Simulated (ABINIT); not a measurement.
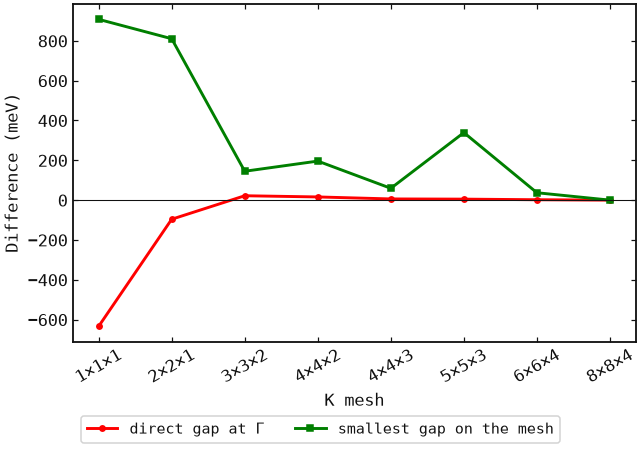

Gaps of PtS2, space group P1, 3 atoms in the cell, atoms moved at random, drawn with an rms of 0.05 Å (a = 3.54 Å, b = 3.54 Å, c = 5.04 Å, α = 90.00°, β = 90.00°, γ = 120.00°) as the k mesh is raised, all else fixed. The plot shows differences from the last run. The cell is at 10 GPa in PBE. Method: PBE, PseudoDojo NC SR PBE v0.4.1 standard, no spin polarisation, no spin-orbit coupling, 1143 eV cutoff, Fermi-Dirac smearing of 0.1 eV (ABINIT 10.8.3 (patched build)).

How well are these gaps converged with the k mesh?

Answer. The direct gap at Γ starts −634 meV from the last run and stays within 10 meV of it from 4×4×3 on. The smallest gap on the mesh also hangs on how near the points fall to the band edges: over the last three meshes it lies between 0.839 and 1.178 eV, so it isn't settled to 10 meV.

```csv
k mesh,direct gap at Γ (eV),smallest gap on the mesh (eV)
1×1×1,1.747,1.747
2×2×1,2.285,1.650
3×3×2,2.403,0.984
4×4×2,2.397,1.035
4×4×3,2.387,0.898
5×5×3,2.386,1.178
6×6×4,2.383,0.876
8×8×4,2.381,0.839
```

Spin-orbit coupling is left out, which matters for Pt. LDA, GGA and most meta-GGA functionals understate gaps.

Cost: 8 timed runs behind this (PBE single point; inputs of 3 atoms) took 4.7 s to 8.9 min of wall time each (median 85 s), on one thread of Arm Neoverse V1. Launch command: `abinit run.abi > log 2>&1`. The hosts were shared with other jobs.
